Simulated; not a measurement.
Given this structure:

```
CELL_PARAMETERS angstrom
3.64522 0.00000 0.00000
0.00000 3.64522 0.00000
0.00000 0.00000 4.66416
ATOMIC_POSITIONS crystal
Hf 0.00000 0.00000 0.00000
N 0.50000 0.00000 0.25000
Hf 0.50000 0.50000 0.50000
N 0.00000 0.50000 0.75000
```

### Describe what this structure looks like.

Chemical formula HfN. The lattice is body-centred tetragonal and the space group I-4m2 (No. 119). There are 4 atoms in the cell: 2 Hf, 2 N. About every Hf there are four N in a tetrahedral arrangement at 2.16 Å. N is linked to four Hf in a tetrahedral arrangement at 2.16 Å. Some metal-metal contacts may not be counted. The bonds build a three-dimensional framework.

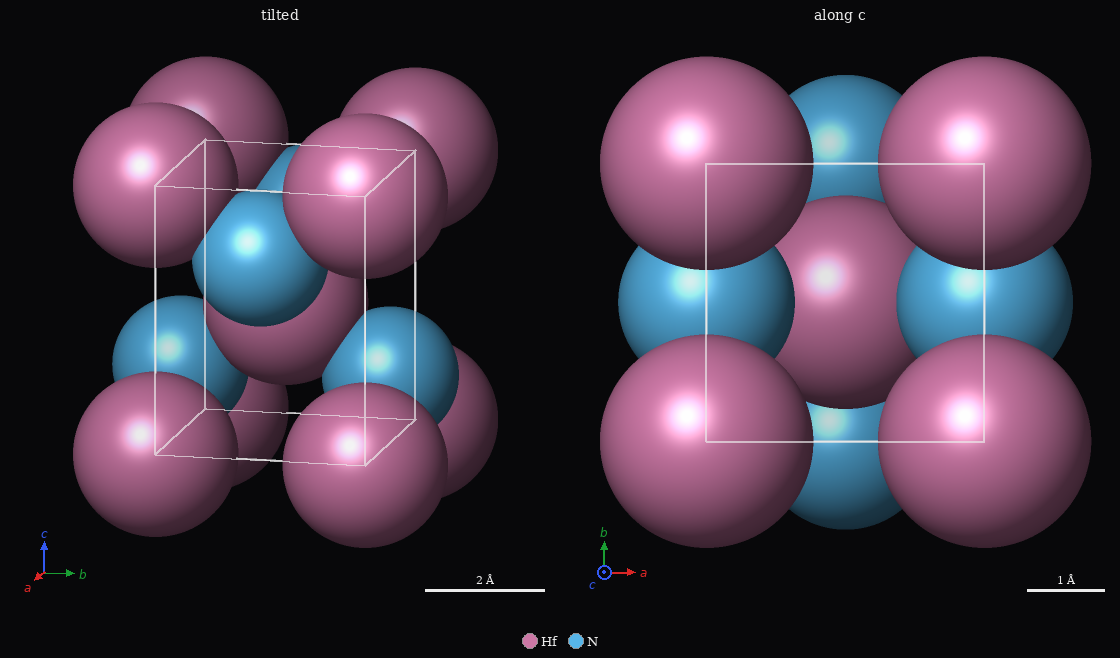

This space-filling model is shown slightly off an axis and along the c axis. Atoms at the boundary of the conventional unit cell (the box) are drawn once for each face, edge or corner they touch.

It goes back to a structure listed in the Materials Project. The cell was then strained or its atoms displaced on purpose. The program was used for an electronic-structure calculation on it.

At this level of theory the cell isn't at rest (stretched, at -17 GPa), so its distances can differ from those at equilibrium, the more so the softer the solid.

Cost: the LDA single point behind this (2 atoms in its input) took 20 s of wall time on one thread of Intel Xeon at 2.7 GHz, with a peak memory of 0.52 GiB. The command was `dft run input.yaml --threads 1 --pin off --max-ram 2560MiB --backend cpu --events-out ev --progress --plain --runs-dir out`. The host was shared with other jobs. The program was a development build.
